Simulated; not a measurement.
Ta₈H₄C: geometry relaxation (part 3 of 3)

Ta₈H₄C (slab, 13 atoms in the cell); DFT PBEsol, scalar-relativistic, plane waves, PAW, no spin polarisation; cutoff 420 eV, 6×6×1 k-mesh, Gaussian smearing of 0.1 eV. The structure derives from an entry of the Crystallography Open Database. The input holds or restrains some coordinates. It belongs to a series of runs on one base structure; here: CH4 put at a bridge Ta-Ta site.

Geometry of the input (Å; fractional positions):
```
4.6394  0.0000  0.0000
-2.3197  4.0178  0.0000
0.0000  0.0000  27.0787
Ta 0.6667  0.3333  0.3139
Ta 0.3333  0.6667  0.3489
Ta 0.0000  0.0000  0.3838
Ta 0.6667  0.3333  0.4188
Ta 0.3333  0.6667  0.4500
Ta 0.0000  0.0000  0.4911
Ta 0.6667  0.3333  0.5214
Ta 0.3333  0.6667  0.5460
H  0.0000  0.5000  0.6583
C  0.0000  0.5000  0.6986
H  0.0937  0.7533  0.7118
H  -0.2533  0.3404  0.7118
H  0.1596  0.4063  0.7118
```

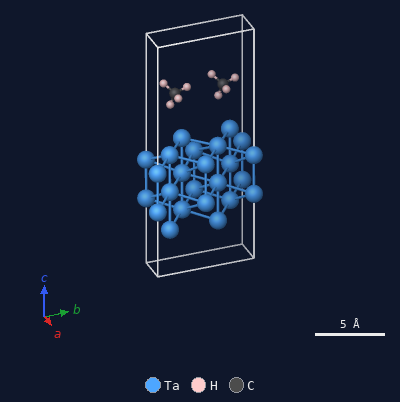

The geometry at step 14 of the log (ball-and-stick view of the 1 × 2 repeat of the cell, with the vacuum cut short, seen slightly off an axis).

### Trajectory as extended XYZ (Å, eV, eV/Å), 8 of the 24 frames kept, from step=1 to step=24
```
13
Lattice="4.6394 0.0000 0.0000 -2.3197 4.0178 0.0000 0.0000 0.0000 27.0787" Properties=species:S:1:pos:R:3:forces:R:3 step=1 energy=-78755.00752
Ta    2.3197    1.3393    8.5000    0.0008   0.0005   1.9338
Ta    0.0000    2.6785    9.4470   -0.0012  -0.0007   0.0300
Ta    0.0000    0.0000   10.3940   -0.0002  -0.0001  -1.1883
Ta    2.3197    1.3393   11.3410    0.0008   0.0004  -0.8124
Ta    0.0000    2.6785   12.1852    0.0016   0.0010   0.0160
Ta    0.0000    0.0000   13.2992   -0.0006  -0.0004   0.0132
Ta    2.3197    1.3393   14.1191    0.0034   0.0019   0.0126
Ta    0.0000    2.6785   14.7860   -0.0043  -0.0025   0.0204
H    -1.1598    2.0089   17.8260   -0.0396  -0.0223  -0.3724
C    -1.1598    2.0089   18.9160    0.0435   0.0288   0.0919
H    -1.3126    3.0265   19.2757   -0.0400   0.2372   0.0905
H    -1.9647    1.3679   19.2757   -0.1885  -0.1573   0.0675
H    -0.2022    1.6324   19.2757    0.2242  -0.0864   0.0969
13
Lattice="4.6394 0.0000 0.0000 -2.3197 4.0178 0.0000 0.0000 0.0000 27.0787" Properties=species:S:1:pos:R:3:forces:R:3 step=4 energy=-78755.01191 accepted=F
Ta    2.3197    1.3393    8.5000   -0.0002  -0.0001   1.9255
Ta    0.0000    2.6785    9.4470   -0.0016  -0.0010  -0.0596
Ta    0.0000    0.0000   10.3940    0.0003   0.0002  -1.3031
Ta    2.3197    1.3393   11.3410   -0.0117  -0.0078  -1.0103
Ta   -0.0014    2.6776   12.1610    0.0046   0.0030   0.2156
Ta   -0.0024   -0.0016   13.2712   -0.0049  -0.0029   0.1542
Ta    2.3157    1.3367   14.0995    0.0143   0.0084   0.0539
Ta   -0.0047    2.6754   14.7607   -0.0031  -0.0012   0.0537
H    -1.2543    1.9534   17.7254   -0.0043  -0.0027  -0.0223
C    -1.1533    2.0136   18.8205   -0.0088  -0.0166  -0.0110
H    -1.3566    3.0400   19.1499   -0.0024   0.0259   0.0016
H    -1.8786    1.3290   19.2792   -0.0007  -0.0105   0.0065
H    -0.1368    1.7227   19.1143    0.0185   0.0053  -0.0047
13
Lattice="4.6394 0.0000 0.0000 -2.3197 4.0178 0.0000 0.0000 0.0000 27.0787" Properties=species:S:1:pos:R:3:forces:R:3 step=8 energy=-78755.02605
Ta    2.3197    1.3393    8.5000   -0.0001  -0.0001   1.9375
Ta    0.0000    2.6785    9.4470   -0.0034  -0.0021   0.0230
Ta    0.0000    0.0000   10.3940    0.0016   0.0010  -1.1826
Ta    2.3197    1.3393   11.3410   -0.0071  -0.0046  -0.8015
Ta   -0.0007    2.6781   12.1858    0.0023   0.0014   0.0200
Ta   -0.0024   -0.0015   13.2995    0.0002   0.0001   0.0157
Ta    2.3162    1.3371   14.1193    0.0007   0.0005   0.0041
Ta   -0.0051    2.6754   14.7896   -0.0044  -0.0028   0.0173
H    -1.3702    1.8775   17.5761    0.0477   0.0010   0.1299
C    -1.1289    2.0297   18.6465    0.0414  -0.1357   0.0461
H    -1.4229    3.0482   18.9400    0.0140  -0.0675  -0.0052
H    -1.6912    1.2883   19.2461    0.1408   0.1819  -0.1452
H    -0.0444    1.8920   18.8126   -0.2336   0.0270  -0.0579
13
Lattice="4.6394 0.0000 0.0000 -2.3197 4.0178 0.0000 0.0000 0.0000 27.0787" Properties=species:S:1:pos:R:3:forces:R:3 step=11 energy=-78755.04368
Ta    2.3197    1.3393    8.5000   -0.0025  -0.0015   1.9457
Ta    0.0000    2.6785    9.4470   -0.0077  -0.0051   0.0059
Ta    0.0000    0.0000   10.3940    0.0056   0.0036  -1.1797
Ta    2.3197    1.3393   11.3410   -0.0207  -0.0135  -0.7902
Ta   -0.0018    2.6774   12.1868    0.0044   0.0021   0.0260
Ta   -0.0064   -0.0043   13.2982   -0.0023  -0.0009   0.0329
Ta    2.3096    1.3328   14.1183   -0.0023  -0.0007  -0.0034
Ta   -0.0149    2.6691   14.7960   -0.0012  -0.0009  -0.0020
H    -1.3456    1.8954   17.3244    0.0078  -0.0080   0.0220
C    -0.9912    2.1172   18.3490    0.0525  -0.0235   0.0326
H    -1.3719    3.1010   18.6553    0.0164  -0.0169  -0.0045
H    -1.3731    1.3380   19.0278    0.0353   0.0608  -0.0699
H     0.1101    2.1170   18.3756   -0.0855   0.0045  -0.0116
13
Lattice="4.6394 0.0000 0.0000 -2.3197 4.0178 0.0000 0.0000 0.0000 27.0787" Properties=species:S:1:pos:R:3:forces:R:3 step=14 energy=-78755.07481
Ta    2.3197    1.3393    8.5000   -0.0070  -0.0029   1.9695
Ta    0.0000    2.6785    9.4470   -0.0163  -0.0129  -0.0248
Ta    0.0000    0.0000   10.3940    0.0157   0.0100  -1.1520
Ta    2.3197    1.3393   11.3410   -0.0379  -0.0236  -0.7477
Ta   -0.0033    2.6765   12.1906   -0.0023  -0.0011  -0.0164
Ta   -0.0139   -0.0090   13.3038    0.0015   0.0001  -0.0143
Ta    2.2981    1.3259   14.1168    0.0005   0.0003   0.0109
Ta   -0.0304    2.6598   14.8097   -0.0028  -0.0009   0.0357
H    -1.2518    2.0247   17.0676    0.0347   0.0157   0.0799
C    -0.7409    2.2780   18.0255    0.0270  -0.0384  -0.0541
H    -1.1173    3.2450   18.3845    0.0274  -0.0024  -0.0155
H    -0.9801    1.4820   18.7490    0.0387   0.0523  -0.0721
H     0.3526    2.3245   17.8855   -0.0791   0.0038   0.0012
13
Lattice="4.6394 0.0000 0.0000 -2.3197 4.0178 0.0000 0.0000 0.0000 27.0787" Properties=species:S:1:pos:R:3:forces:R:3 step=17 energy=-78755.12648
Ta    2.3197    1.3393    8.5000   -0.0094  -0.0004   2.0071
Ta    0.0000    2.6785    9.4470   -0.0258  -0.0270  -0.0837
Ta    0.0000    0.0000   10.3940    0.0236   0.0166  -1.1285
Ta    2.3197    1.3393   11.3410   -0.0484  -0.0246  -0.7128
Ta   -0.0051    2.6760   12.1929    0.0001   0.0024  -0.0511
Ta   -0.0198   -0.0122   13.3016    0.0057   0.0010   0.0060
Ta    2.2882    1.3212   14.1180    0.0037   0.0018  -0.0084
Ta   -0.0445    2.6534   14.8347   -0.0162  -0.0047   0.0431
H    -1.2031    2.1626   16.8732    0.0694   0.0206   0.1107
C    -0.4973    2.4320   17.7062   -0.0024  -0.0436  -0.0566
H    -0.8106    3.3929   18.1359    0.0470  -0.0154  -0.0379
H    -0.5711    1.6258   18.4557    0.0379   0.0743  -0.1207
H     0.5569    2.4947   17.3619   -0.0860  -0.0016   0.0349
13
Lattice="4.6394 0.0000 0.0000 -2.3197 4.0178 0.0000 0.0000 0.0000 27.0787" Properties=species:S:1:pos:R:3:forces:R:3 step=21 energy=-78755.15870
Ta    2.3197    1.3393    8.5000    0.0036   0.0067   2.0250
Ta    0.0000    2.6785    9.4470   -0.0194  -0.0362  -0.1260
Ta    0.0000    0.0000   10.3940    0.0051   0.0167  -1.1047
Ta    2.3197    1.3393   11.3410    0.0053   0.0112  -0.7111
Ta   -0.0010    2.6796   12.1879    0.0481   0.0021  -0.0378
Ta    0.0023   -0.0050   13.3070   -0.0212  -0.0009  -0.0650
Ta    2.3208    1.3325   14.1197   -0.0555  -0.0073   0.0070
Ta   -0.0076    2.6671   14.8448    0.0194   0.0072  -0.0277
H    -0.9891    2.3259   16.8814   -0.0220  -0.0087   0.0304
C    -0.1220    2.5771   17.5491   -0.0269   0.0059   0.0134
H    -0.2701    3.5787   17.9694    0.0125   0.0093  -0.0017
H    -0.1129    1.8092   18.3357    0.0150  -0.0008  -0.0096
H     0.8648    2.5273   17.0313    0.0360  -0.0051   0.0078
13
Lattice="4.6394 0.0000 0.0000 -2.3197 4.0178 0.0000 0.0000 0.0000 27.0787" Properties=species:S:1:pos:R:3:forces:R:3 step=24 energy=-78755.16228
Ta    2.3197    1.3393    8.5000    0.0005   0.0077   2.0198
Ta    0.0000    2.6785    9.4470   -0.0007  -0.0327  -0.1373
Ta    0.0000    0.0000   10.3940    0.0000   0.0140  -1.1369
Ta    2.3197    1.3393   11.3410    0.0000   0.0105  -0.7490
Ta    0.0000    2.6797   12.1829   -0.0041   0.0003   0.0020
Ta   -0.0004   -0.0043   13.2973    0.0020   0.0010   0.0044
Ta    2.3194    1.3344   14.1172    0.0028   0.0004  -0.0022
Ta    0.0001    2.6717   14.8382   -0.0006  -0.0022   0.0001
H    -0.9061    2.3780   16.9739    0.0036   0.0059   0.0045
C     0.0129    2.6147   17.5677    0.0061  -0.0016  -0.0028
H    -0.0640    3.6311   17.9722   -0.0028  -0.0061  -0.0054
H     0.0647    1.8656   18.3707    0.0010   0.0011  -0.0019
H     0.9588    2.5172   16.9789   -0.0081   0.0016   0.0046
```

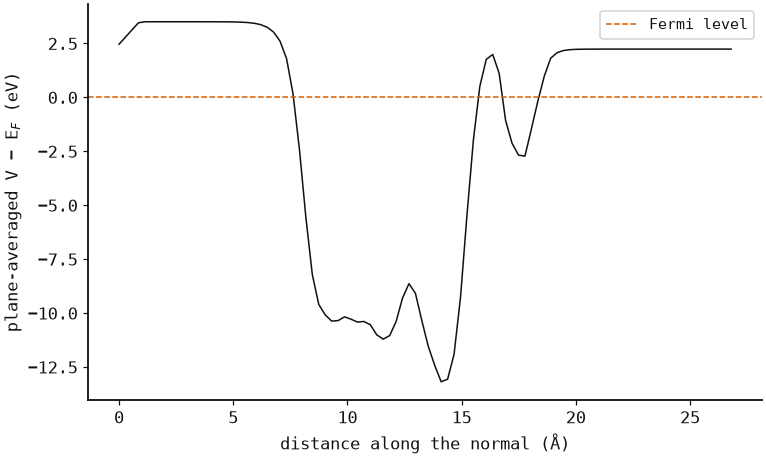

Plane average of the electrostatic potential energy of an electron across the cell, from the Fermi level. The vacuum level lies 2.24 eV above the Fermi level on the upper side and 3.50 eV on the lower.

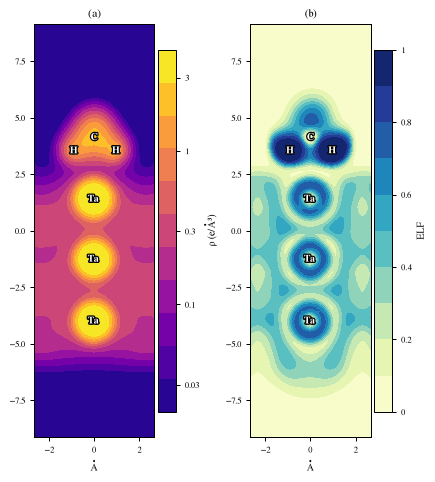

(a) valence electron density; (b) electron localisation function on the (010) plane of the calculation cell, a cut from vacuum to vacuum. C–H (1.12 Å): ρ is about 1.8 e/Å³ halfway; the ELF climbs to about 1 towards the hydrogen, as it does in any bond to H; a covalent bond by its length. Ta–Ta (2.66 Å): ρ at the midpoint is about 0.44 e/Å³; the ELF is about 0.35 at the midpoint (no shared electron pair). Ta–C (2.73 Å): ρ is about 0.21 e/Å³ halfway; the ELF is about 0.10 at the midpoint; a polar contact without a shared pair, in a metal. Ta–Ta (2.74 Å): ρ is about 0.39 e/Å³ halfway; the ELF is about 0.35 at the midpoint (no localised pair between them). The density dies away to nearly zero in the vacuum. The strong features right at Ta lie inside the PAW spheres (semicore, d or f shells) and say nothing about bonding. The fields are those of the smooth PAW valence density.

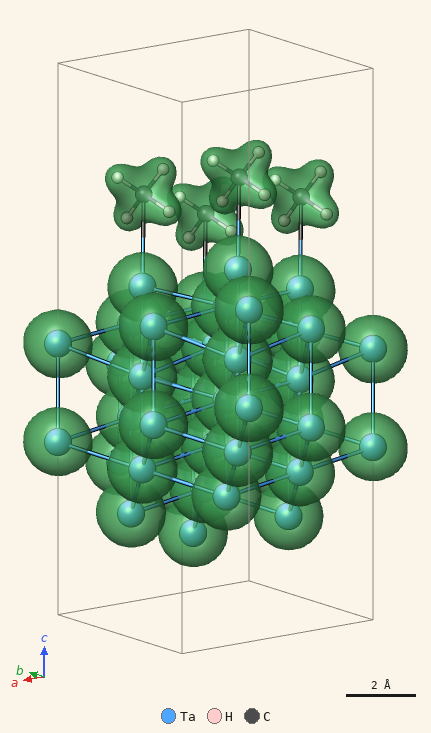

Isosurface of the valence pseudo-density at 0.6 e/Å³ (green), seen at an oblique angle. Sticks mark near contacts. At this value the density breaks into separate islands; it holds about 70 % of the electrons treated as valence (semicore included). It is pinched off along the Ta–Ta (2.66 Å), Ta–C (2.73 Å) and Ta–Ta (2.74 Å) contacts. On the grid the lowest density along these lines, outside the cores, is 1.8 e/Å³ (C–H, 1.10 Å), 0.44 e/Å³ (Ta–Ta, 2.66 Å), 0.21 e/Å³ (Ta–C, 2.73 Å) and 0.39 e/Å³ (Ta–Ta, 2.74 Å).

### Summary

```tsv
quantity	value
outcome	converged under the restraints of the input
electrons treated	112
free energy	−78755.1623 eV
work function, top face	2.24 eV
work function, bottom face	3.50 eV
Fermi energy	3.693 eV
gap on the k-point mesh	none (metallic)
final volume	504.75 Å³
work function (upper face)	2.24 eV
largest force (length of the vector) at the end, held atoms and coordinates included	2.020 eV/Å
hardware	4 threads of Intel Xeon @ 2.50GHz (Skylake/Cascade Lake), 189 GiB of memory available, shared host
wall time	15 min (CPU time 58 min)
peak memory	1.4 GiB
```

### Notes

Warnings of the run: the exchange-correlation potential is rough where the density is thin. Spin–orbit coupling is left out, which matters for Ta.
